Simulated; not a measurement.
The input:

```
crystal:
  lattice:
    - [7.1741418973, 0.0, 0.0]
    - [0.0, 5.0728843847, 0.0]
    - [0.0, 0.0, 25.7103064229]
  atoms:
    - { symbol: Hf, position: [0.25, 0.5, 0.3111592631] }
    - { symbol: Hf, position: [0.75, 0.5, 0.3111592631] }
    - { symbol: O, position: [0.5, 0.75, 0.3111592631] }
    - { symbol: O, position: [0.0, 0.75, 0.3111592631] }
    - { symbol: O, position: [0.5, 0.25, 0.3111592631] }
    - { symbol: O, position: [0.0, 0.25, 0.3111592631] }
    - { symbol: Hf, position: [0.5, 0.0, 0.3809186601] }
    - { symbol: Hf, position: [0.0, 0.0, 0.3809186601] }
    - { symbol: O, position: [0.75, 0.25, 0.3809186601] }
    - { symbol: O, position: [0.25, 0.25, 0.3809186601] }
    - { symbol: O, position: [0.75, 0.75, 0.3809186601] }
    - { symbol: O, position: [0.25, 0.75, 0.3809186601] }
    - { symbol: Hf, position: [0.75, 0.5, 0.4585142265] }
    - { symbol: Hf, position: [0.25, 0.5, 0.4585142265] }
    - { symbol: O, position: [0.0, 0.7477188699, 0.4521239134] }
    - { symbol: O, position: [0.5, 0.7477188699, 0.4521239134] }
    - { symbol: O, position: [0.0, 0.2522811301, 0.4521239134] }
    - { symbol: O, position: [0.5, 0.2522811301, 0.4521239134] }
    - { symbol: Hf, position: [0.0, 0.0, 0.5134233074] }
    - { symbol: Hf, position: [0.5, 0.0, 0.5134233074] }
    - { symbol: O, position: [0.25, 0.2406993057, 0.5231283398] }
    - { symbol: O, position: [0.75, 0.2406993057, 0.5231283398] }
    - { symbol: O, position: [0.25, 0.7593006943, 0.5231283398] }
    - { symbol: O, position: [0.75, 0.7593006943, 0.5231283398] }
    - { symbol: O, position: [0.6249905675, 0.4844148834, 0.6353129226] }
    - { symbol: O, position: [0.5421165155, 0.62837298, 0.5995062704] }
    - { symbol: H, position: [0.5315963158, 0.4671144554, 0.6635272888] }
    - { symbol: H, position: [0.5, 0.5, 0.5729138219] }
basis:
  ecutwfc: 420
kpoints:
  mp_grid: { grid: [2, 3, 1] }
hamiltonian:
  xc: pbe
  dispersion: d3bj
scf:
  occupations: { method: gaussian, width: 0.05 }
output:
  forces: true
  eigenvalues: true
  write_density: true
  write_potential: true
  elf: true
  volumetric_format: npy
relax:
  adjacent_minimum: "off"
  f_tol: 0.04
  max_steps: 100
  constraints: [{ sites: [0, 1, 2, 3, 4, 5, 6, 7, 8, 9, 10, 11] }]
efield:
  axis: 3
  dipole_correction: true
  ramp_width: 0.04
```

Command:
```bash
dft run input.yaml --threads 4 --pin off --max-ram 10240MiB --backend cpu --events-out ev --progress --plain --runs-dir out
```

What does the potential across the slab give for the band edges against vacuum?

From the vacuum level at the right face the ionisation potential is 4.50 eV and the electron affinity 2.82 eV; at the left face they are 3.52 and 1.84 eV. The slab's gap, their difference before rounding, is 1.68 eV. The vacuum level is 0.99 eV higher at the right than at the left, so the slab carries a dipole along its normal; the ramp in the vacuum, at or near the edge of the plot, is the dipole correction that keeps each side flat. The outermost atoms are 8.2 Å apart, which leaves 17.5 Å of vacuum in a cell 25.7 Å high.

Spin-orbit coupling is left out, which matters for Hf.

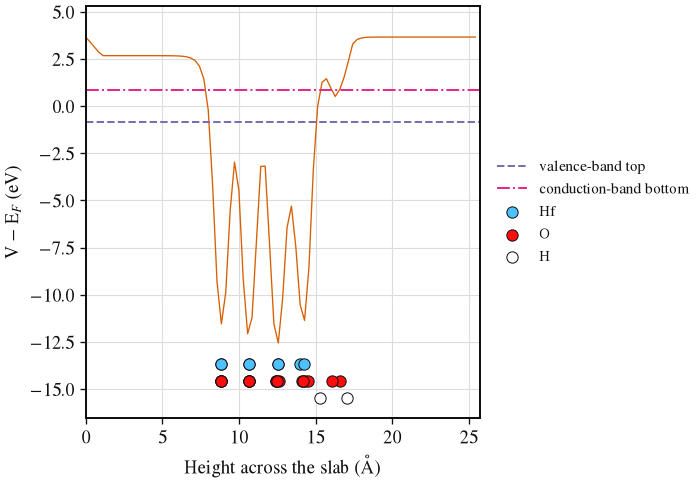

Plane-averaged electrostatic potential energy of an electron across the slab; circles at the bottom mark the heights of the atoms (positions after relaxation).

Time and hardware: the PBE+D3(BJ) relaxation behind this (28 atoms in its input) took 13 min of wall time on 4 threads of Intel Xeon 6975P-C (Granite Rapids), with a peak memory of 2.9 GiB. The host was shared, so the time is rough. The program was a development build.
